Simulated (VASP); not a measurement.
PtTe₂: optical-spectrum calculation (part 1 of 3)

The run: optical-spectrum calculation of PtTe₂ (P-3m1, 3 atoms in the cell). Method and program: Kohn-Sham DFT of a periodic cell, PBE, VASP PAW PBE potentials, recommended, no spin polarisation (VASP 6.6.1).

The structure derives from an entry of the Crystallography Open Database.

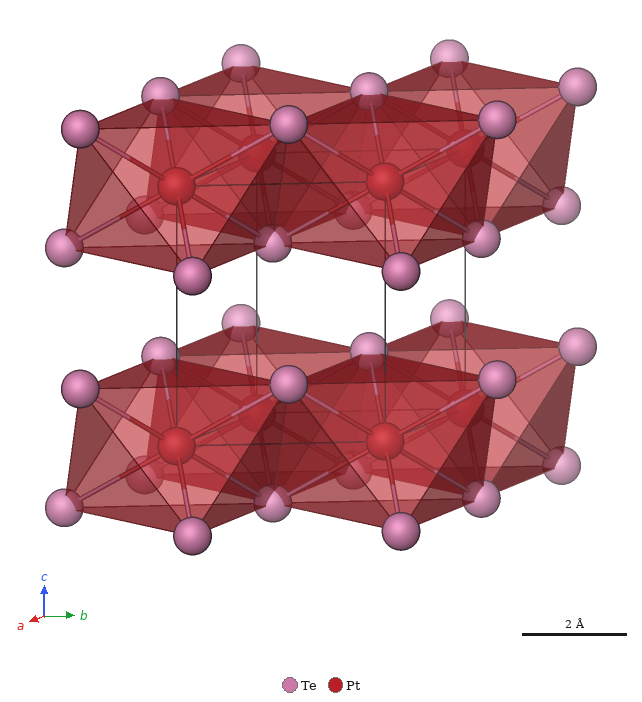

Figure 1. The structure as given in the input (polyhedral view of the cell of the calculation, seen slightly off an axis; polyhedra are completed across the faces of the cell).

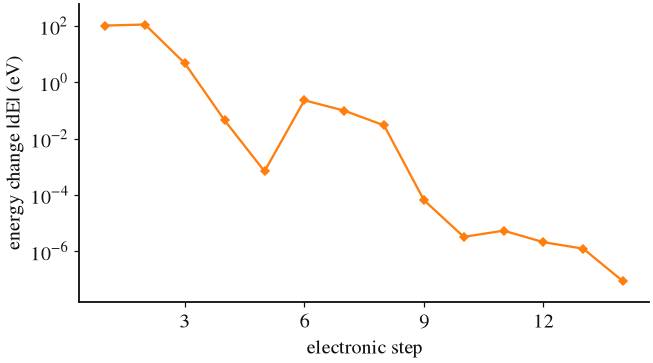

Figure 2. Convergence of the self-consistent field: energy change |dE| against the electronic step. It takes 14 electronic steps. The density is held fixed in the first few steps, and dE rises again when its update begins.

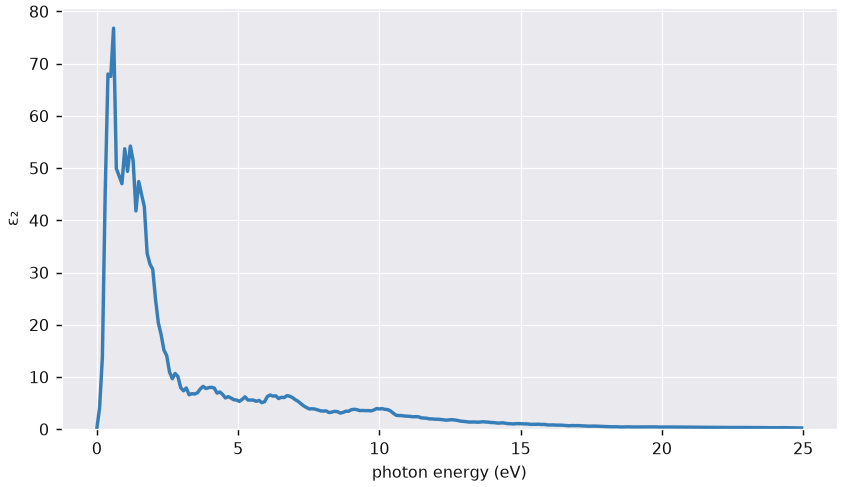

Figure 3. Imaginary part of the dielectric function (first component that the program prints). The highest peak, 76.8, lies at 0.59 eV.

The input that produced these results follows, with the program's output.

INCAR:
```
SYSTEM = Te2Pt
PREC = Accurate ; ENCUT = 520
EDIFF = 1E-6 ; ISMEAR = 0
SIGMA = 0.05 ; LREAL = .FALSE.
LASPH = .TRUE. ; NELM = 80
ALGO = Normal ; ISIF = 2
LWAVE = .FALSE. ; LCHARG = .FALSE.
GGA = PE ; LOPTICS = .TRUE.
NBANDS = 43 ; NEDOS = 3000
CSHIFT = 0.05 ; WPLASMAI = 0
KPAR = 4
```

KPOINTS:
```
Automatic mesh
0
G
  18 18 11
  0 0 0
```

POSCAR:
```
Te2Pt                                   
1.0
    4.0505954468     -0.0000000000     -0.0000000000
   -2.0252977233      3.5079185574      0.0000000000
   -0.0000000000      0.0000000000      5.0784466975
  Te              Pt            
     2     1
Direct
     0.3333333332999970    0.6666666667000030    0.2677311673139711
     0.6666666667000030    0.3333333332999970    0.7322688326860288
     0.0000000000000000    1.0000000000000000    1.0000000000000000
```

Command:
```bash
cat potpaw_PBE.64/Te/POTCAR potpaw_PBE.64/Pt/POTCAR > POTCAR
mpirun -np 4 vasp_std > vasp.out
```

OSZICAR:
```
N       E                     dE             d eps       ncg     rms          rms(c)
DAV:   1     0.104206687668E+03    0.10421E+03   -0.80910E+03 30718   0.437E+02
DAV:   2    -0.907335403350E+01   -0.11328E+03   -0.10432E+03 37077   0.113E+02
DAV:   3    -0.138277371147E+02   -0.47544E+01   -0.46946E+01 37904   0.217E+01
DAV:   4    -0.138723798705E+02   -0.44643E-01   -0.44627E-01 36692   0.225E+00
DAV:   5    -0.138730795491E+02   -0.69968E-03   -0.69965E-03 36787   0.291E-01    0.131E+01
DAV:   6    -0.136411348488E+02    0.23194E+00   -0.11325E+00 35393   0.486E+00    0.848E+00
DAV:   7    -0.135415310039E+02    0.99604E-01   -0.28003E-01 33475   0.271E+00    0.417E+00
DAV:   8    -0.135115835143E+02    0.29947E-01   -0.57673E-02 36169   0.107E+00    0.709E-01
DAV:   9    -0.135116502409E+02   -0.66727E-04   -0.27510E-03 37719   0.181E-01    0.318E-01
DAV:  10    -0.135116469422E+02    0.32987E-05   -0.27963E-04 35857   0.605E-02    0.665E-02
DAV:  11    -0.135116414549E+02    0.54872E-05   -0.87017E-05 37455   0.314E-02    0.251E-02
DAV:  12    -0.135116435975E+02   -0.21425E-05   -0.32423E-06 35933   0.702E-03    0.129E-02
DAV:  13    -0.135116448535E+02   -0.12560E-05   -0.11422E-06 35403   0.321E-03    0.680E-03
DAV:  14    -0.135116449407E+02   -0.87174E-07   -0.13388E-07 24589   0.119E-03
   1 F= -.13511645E+02 E0= -.13510895E+02  d E =-.149891E-02
 imaginary and real dielectric function
```

Parts of OUTCAR:
```
SYSTEM = Te2Pt
   PREC = Accurate
   ENCUT = 520
   EDIFF = 1E-6
   ISMEAR = 0
   LREAL = .FALSE.
   LASPH = .TRUE.
   NELM = 80
   ISIF = 2
   GGA = PE

 ion  position               nearest neighbor table
   1  0.333  0.667  0.268-   3 2.71   3 2.71   3 2.71   2 3.32   2 3.32   2 3.32   2 3.59   2 3.59
                             2 3.59
   2  0.667  0.333  0.732-   3 2.71   3 2.71   3 2.71   1 3.32   1 3.32   1 3.32   1 3.59   1 3.59
                             1 3.59
   3  0.000  0.000  0.000-   1 2.71   2 2.71   1 2.71   2 2.71   2 2.71   1 2.71

  LATTYP: Found a hexagonal cell.
 ALAT       =     4.0505954468
 C/A-ratio  =     1.2537531245

  Lattice vectors:

 A1 = (   4.0505954468,   0.0000000000,   0.0000000000)
 A2 = (  -2.0252977233,   3.5079185574,   0.0000000000)
 A3 = (   0.0000000000,   0.0000000000,   5.0784466975)

Analysis of symmetry for initial positions (statically):
=====================================================================
 Subroutine PRICEL returns:
 Original cell was already a primitive cell.

 Routine SETGRP: Setting up the symmetry group for a
 hexagonal supercell.

 Subroutine GETGRP returns: Found 12 space group operations
 (whereof 12 operations were pure point group operations)
 out of a pool of 24 trial point group operations.

The static configuration has the point symmetry D_3d.

Analysis of symmetry for dynamics (positions and initial velocities):
=====================================================================
 Subroutine PRICEL returns:
 Original cell was already a primitive cell.

 Routine SETGRP: Setting up the symmetry group for a
 hexagonal supercell.

 Subroutine GETGRP returns: Found 12 space group operations
 (whereof 12 operations were pure point group operations)
 out of a pool of 24 trial point group operations.

The dynamic configuration has the point symmetry D_3d.

 Subroutine INISYM returns: Found 12 space group operations
 (whereof 12 operations are pure point group operations),
 and found     1 'primitive' translations

----------------------------------------------------------------------------------------

                                     Primitive cell

  volume of cell :      72.1605

  direct lattice vectors                    reciprocal lattice vectors
     4.050595447  0.000000000  0.000000000     0.246877283  0.142534666  0.000000000
    -2.025297723  3.507918557  0.000000000     0.000000000  0.285069332  0.000000000
     0.000000000  0.000000000  5.078446698     0.000000000  0.000000000  0.196910603

  length of vectors
     4.050595447  4.050595447  5.078446698     0.285069332  0.285069332  0.196910603

  position of ions in fractional coordinates (direct lattice)
     0.333333333  0.666666667  0.267731167
     0.666666667  0.333333333  0.732268833
     0.000000000  0.000000000  0.000000000

  ion indices of the primitive-cell ions
   primitive index   ion index
                 1           1
                 2           2
                 3           3

----------------------------------------------------------------------------------------

 KPOINTS: Automatic mesh

Automatic generation of k-mesh.
 Grid dimensions read from file:
 generate k-points for:   18   18   11

 Generating k-lattice:

  Cartesian coordinates                     Fractional coordinates (reciprocal lattice)
     0.013715405  0.007918593  0.000000000     0.055555556  0.000000000  0.000000000
     0.000000000  0.015837185  0.000000000     0.000000000  0.055555556  0.000000000
     0.000000000  0.000000000  0.017900964     0.000000000  0.000000000  0.090909091

  Length of vectors
     0.015837185  0.015837185  0.017900964

  Shift w.r.t. Gamma in fractional coordinates (k-lattice)
     0.000000000  0.000000000  0.000000000

 Subroutine IBZKPT returns following result:
 ===========================================

 Found    357 irreducible k-points:

 Following reciprocal coordinates:
            Coordinates               Weight
  0.000000  0.000000  0.000000      1.000000
  0.055556  0.000000  0.000000      6.000000
  0.111111  0.000000  0.000000      6.000000
  0.166667  0.000000  0.000000      6.000000
  0.222222  0.000000  0.000000      6.000000
  0.277778  0.000000  0.000000      6.000000
  0.333333  0.000000  0.000000      6.000000
  0.388889  0.000000  0.000000      6.000000
  0.444444  0.000000  0.000000      6.000000
  0.500000  0.000000  0.000000      3.000000
  0.055556  0.055556  0.000000      6.000000
  0.111111  0.055556  0.000000     12.000000
  0.166667  0.055556  0.000000     12.000000
  0.222222  0.055556  0.000000     12.000000
  0.277778  0.055556  0.000000     12.000000
  0.333333  0.055556  0.000000     12.000000
  0.388889  0.055556  0.000000     12.000000
  0.444444  0.055556  0.000000     12.000000
  0.111111  0.111111  0.000000      6.000000
  0.166667  0.111111  0.000000     12.000000
  0.222222  0.111111  0.000000     12.000000
  0.277778  0.111111  0.000000     12.000000
  0.333333  0.111111  0.000000     12.000000
  0.388889  0.111111  0.000000     12.000000
 [... further k-points ...]
   k-points           NKPTS =    357   k-points in BZ     NKDIM =    357   number of bands    NBANDS=     43
   number of dos      NEDOS =   3000   number of ions     NIONS =      3
   total plane-waves  NPLWV =  36000
   dimension x,y,z NGX =    30 NGY =   30 NGZ =   40
   dimension x,y,z NGXF=    60 NGYF=   60 NGZF=   80
   ions per type =               2   1
   NGX,Y,Z   is equivalent  to a cutoff of  12.31, 12.31, 13.09 a.u.
   NGXF,Y,Z  is equivalent  to a cutoff of  24.63, 24.63, 26.19 a.u.
 SYSTEM =  Te2Pt
   PREC   = accura    normal or accurate (medium, high low for compatibility)
   ISTART =      0    job   : 0-new  1-cont  2-samecut
   ICHARG =      2    charge: 1-file 2-atom 10-const
   ISPIN  =      1    spin polarized calculation?
   LNONCOLLINEAR =      F non collinear calculations
   LSORBIT =      F    spin-orbit coupling
   LASPH  =      T    aspherical Exc in radial PAW
   ENCUT  =  520.0 eV  38.22 Ry    6.18 a.u.   7.53  7.53  9.44*2*pi/ulx,y,z
   NELM   =     80;   NELMIN=  2; NELMDL= -5     # of ELM steps
   EDIFF  = 0.1E-05   stopping-criterion for ELM
   LREAL  =      F    real-space projection
   EDIFFG = 0.1E-04   stopping-criterion for IOM
   NSW    =      0    number of steps for IOM
   IBRION =     -1    ionic relax: 0-MD 1-quasi-New 2-CG
   NFREE  =      0    steps in history (QN), initial steepest desc. (CG)
   ISIF   =      2    stress and relaxation
   ISYM   =      2    0-nonsym 1-usesym 2-fastsym
   POTIM  = 0.5000    time-step for ionic-motion
   TEBEG  =    0.0;   TEEND  =   0.0 temperature during run
   PSTRESS=    0.0 pullay stress
   NELECT =      22.0000    total number of electrons
   NUPDOWN=      -1.0000    fix difference up-down
   EMIN   =  10.00;   EMAX   =-10.00  energy-range for DOS
   EFERMI =   0.00;   METHOD = LEGACY
   ISMEAR =     0;   SIGMA  =   0.05  broadening in eV -4-tet -1-fermi 0-gaus
   EFERMI_NEDOS =   21; number of points for ismear=-14 and -15
   IALGO  =     38    algorithm
   IMIX   =      4    mixing-type and parameters
     AMIX     =   0.40;   BMIX     =  1.00
     AMIX_MAG =   1.60;   BMIX_MAG =  1.00
  volume/ion in A,a.u.               =      24.05       162.32
  Fermi-wavevector in a.u.,A,eV,Ry     =   1.101833  2.082163 16.517977  1.214037
  Thomas-Fermi vector in A             =   2.238267
   LORBIT       =      0    0 simple, 1 ext, 2 COOP (PROOUT), +10 PAW based schemes
   GGA     = PE    functional components
   LHFCALC =     F    Hartree Fock is set to
   AEXX    =    0.0000 exact exchange contribution
   IVDW    =     0    specifies the selected vdW correction
   LEPSILON=     F    determine dielectric tensor
   LRPA    =     F    only Hartree local field effects (RPA)
 non-spin polarized calculation
 Gauss-broadening in eV      SIGMA  =   0.05
  energy-cutoff  :      520.00
  volume of cell :       72.16
 maximum number of plane-waves:      1967
   NGX = 15   NGY = 15   NGZ = 19

 number of electron      21.9999996 magnetization

 Free energy of the ion-electron system (eV)
  ---------------------------------------------------
  ext. energy  EPLUGINS =         0.00000000
  ---------------------------------------------------
  free energy    TOTEN  =       -13.51164494 eV

  energy without entropy =      -13.51014603  energy(sigma->0) =      -13.51089549

 E-fermi :   8.9032     XC(G=0): -10.6409     alpha+bet :-13.4072

 val. band max:        8.9020623365   @ k =  -0.0556   0.4444   0.0909
 cond. band min:       8.9046475533   @ k =   0.1111   0.0556   0.4545
 fundamental gap:      0.0025852168
 Fermi energy:         8.9032116585

 k-point     1 :       0.0000    0.0000    0.0000
  band No.  band energies     occupation
      1      -5.2115      2.00000
      2      -1.5607      2.00000
      3       2.1411      2.00000
      4       3.2455      2.00000
      5       3.2455      2.00000
      6       5.2115      2.00000
      7       5.2115      2.00000
      8       6.2561      2.00000
      9       8.4192      2.00000
     10       8.4192      2.00000
     11       9.6600      0.00000
     12       9.6600      0.00000
     13      10.5170      0.00000
     14      11.5004      0.00000
     15      13.1108      0.00000
     16      14.8440      0.00000
     17      14.8440      0.00000
     18      18.2930      0.00000
     19      18.2930      0.00000
     20      18.3259      0.00000
     21      18.7169      0.00000
     22      18.7169      0.00000
     23      19.2254      0.00000

 k-point     2 :       0.0556    0.0000    0.0000
  band No.  band energies     occupation
      1      -5.1782      2.00000
      2      -1.5838      2.00000
      3       2.1804      2.00000
      4       3.2636      2.00000
      5       3.2774      2.00000
      6       5.1850      2.00000
      7       5.1951      2.00000
      8       6.2165      2.00000
      9       8.1284      2.00000
     10       8.2741      2.00000
     11       9.4160      0.00000
     12       9.7946      0.00000
     13      10.7373      0.00000
     14      11.7079      0.00000
     15      13.2964      0.00000
     16      14.7192      0.00000
     17      14.9129      0.00000
     18      17.6595      0.00000
     19      17.8415      0.00000
     20      18.5437      0.00000
     21      18.6347      0.00000
     22      19.1381      0.00000
     23      19.2202      0.00000

 k-point     3 :       0.1111    0.0000    0.0000
  band No.  band energies     occupation
      1      -5.0793      2.00000
      2      -1.6507      2.00000
      3       2.2963      2.00000
      4       3.3169      2.00000
      5       3.3692      2.00000
      6       5.0947      2.00000
      7       5.1500      2.00000
      8       6.0828      2.00000
      9       7.5382      2.00000
     10       7.9490      2.00000
     11       9.0006      0.00585
     12      10.0879      0.00000
     13      10.9102      0.00000
     14      12.2565      0.00000
     15      13.6168      0.00000
     16      14.6638      0.00000
     17      15.1000      0.00000
     18      16.8811      0.00000
     19      17.3125      0.00000
     20      17.8546      0.00000
     21      19.1696      0.00000
     22      19.4234      0.00000
     23      19.8998      0.00000

 k-point     4 :       0.1667    0.0000    0.0000
  band No.  band energies     occupation
      1      -4.9175      2.00000
      2      -1.7557      2.00000
      3       2.4840      2.00000
      4       3.4020      2.00000
      5       3.5078      2.00000
      6       4.8943      2.00000
      7       5.0873      2.00000
      8       5.8445      2.00000
      9       7.0319      2.00000
     10       7.5627      2.00000
     11       8.5274      2.00000
     12      10.4199      0.00000
     13      10.9007      0.00000
     14      12.7686      0.00000
     15      13.6505      0.00000
     16      15.2514      0.00000
     17      15.3244      0.00000
     18      16.2761      0.00000
     19      16.9374      0.00000
     20      17.2086      0.00000
     21      19.6734      0.00000
     22      19.9475      0.00000
     23      20.2406      0.00000

 k-point     5 :       0.2222    0.0000    0.0000
  band No.  band energies     occupation
      1      -4.6980      2.00000
      2      -1.8924      2.00000
      3       2.7333      2.00000
      4       3.5120      2.00000
      5       3.6513      2.00000
      6       4.5374      2.00000
      7       5.0234      2.00000
      8       5.6117      2.00000
      9       6.7253      2.00000
     10       7.1618      2.00000
     11       8.0212      2.00000
     12      10.6893      0.00000
     13      10.7413      0.00000
     14      12.8391      0.00000
     15      13.9964      0.00000
     16      15.3957      0.00000
     17      15.6882      0.00000
     18      15.9802      0.00000
     19      16.9045      0.00000
     20      17.1491      0.00000
     21      19.9878      0.00000
     22      20.5106      0.00000
     23      20.7192      0.00000

 [... the levels of 18 k-points are left out ...]

 k-point    24 :       0.3889    0.1111    0.0000
  band No.  band energies     occupation
      1      -3.4290      2.00000
      2      -2.6800      2.00000
      3       2.3798      2.00000
      4       3.7134      2.00000
      5       4.1874      2.00000
      6       4.4170      2.00000
      7       4.9691      2.00000
      8       5.5253      2.00000
      9       5.7372      2.00000
     10       6.1012      2.00000
     11       7.0202      2.00000
     12       9.0072      0.00328
     13      10.7764      0.00000
     14      12.4698      0.00000
     15      13.8227      0.00000
     16      15.3137      0.00000
     17      16.2162      0.00000
     18      17.4531      0.00000
     19      19.0941      0.00000
     20      20.6549      0.00000
     21      21.4918      0.00000
     22      21.9143      0.00000
     23      22.3871      0.00000

 [... further k-points ...]

 [bands above 23 left out]
```

The VASP run behind this (3 atoms in its input) needed 2.3 min (wall time) on 4 MPI ranks of Intel Xeon 6975P-C (Granite Rapids). The host was shared with other jobs, which can slow a run.
